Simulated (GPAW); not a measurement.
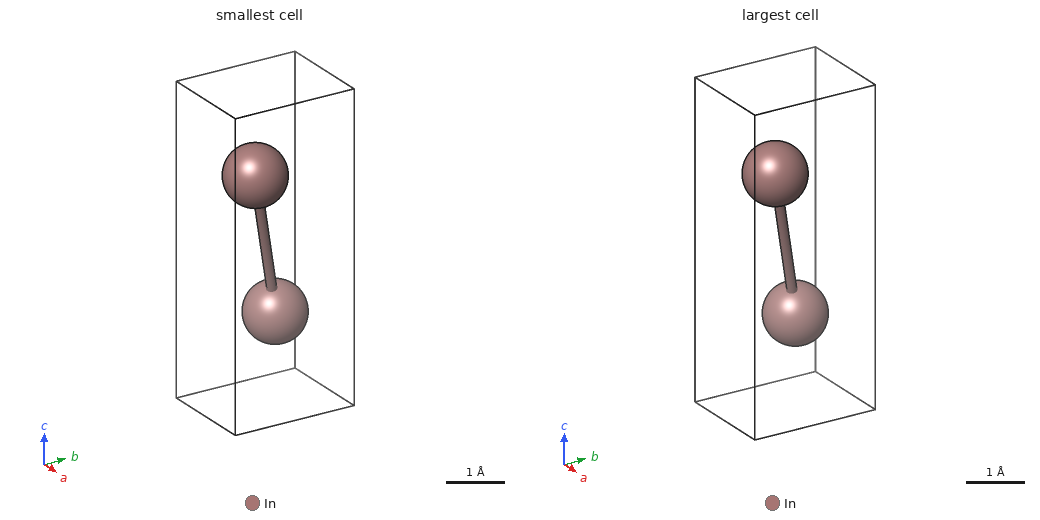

In, hexagonal close-packed (Mg type), space group P6₃/mmc (No. 194), relaxed (cell and atoms, zero pressure) with five choices of dispersion term on top of PBEsol; the smallest and the largest of the relaxed conventional cells are drawn to one scale (sticks follow a distance rule). The start was a structure listed in the Materials Project. This isn't the form of In at room conditions, which is tetragonal.

Alike in all runs: GPAW 26.7.0; functional PBEsol; potentials PAW data sets generated in the run's folder for this functional; cutoff 600 eV; k mesh 8 × 8 × 4 on the run's cell of 2 atoms; occupations fermi-dirac, width 0.05 eV; no spin polarisation; no spin-orbit coupling. All runs are metallic.

```tsv
level	volume (Å³/atom)	a (Å)	c (Å)
none	25.82	3.206	5.804
D3(BJ)	24.44	3.158	5.660
D3(BJ)-ATM	?	?	?
D4	25.03	3.178	5.724
D3	25.10	3.178	5.739
```

What does D3(BJ)-ATM give?

Answer. Volume 24.56 Å³/atom; a 3.162 Å; c 5.672 Å. That is between D3(BJ) and D4 in volume.

Order the levels by the relaxed volume, smallest first.

Answer. D3(BJ) (24.44 Å³/atom), D3(BJ)-ATM (24.56 Å³/atom), D4 (25.03 Å³/atom), D3 (25.10 Å³/atom), none (25.82 Å³/atom). Rows within a few tenths of a per cent can't be told apart.

Caveat: later steps reuse the first step's grids; pairwise dispersion terms can overbind metals strongly.

Cost: 5 timed runs behind this (inputs of 2 atoms) needed 2.8 to 2.9 min of wall time each (median 2.9 min), on one thread of Arm Neoverse V2. For example: PBEsol+D3(BJ) cell relaxation, 2.8 min; PBEsol cell relaxation, 2.9 min; PBEsol+D3 cell relaxation, 2.9 min; PBEsol+D4 cell relaxation, 2.9 min. The times give a sense of scale, and aren't a controlled comparison. The hosts were shared with other jobs, which can slow a run.
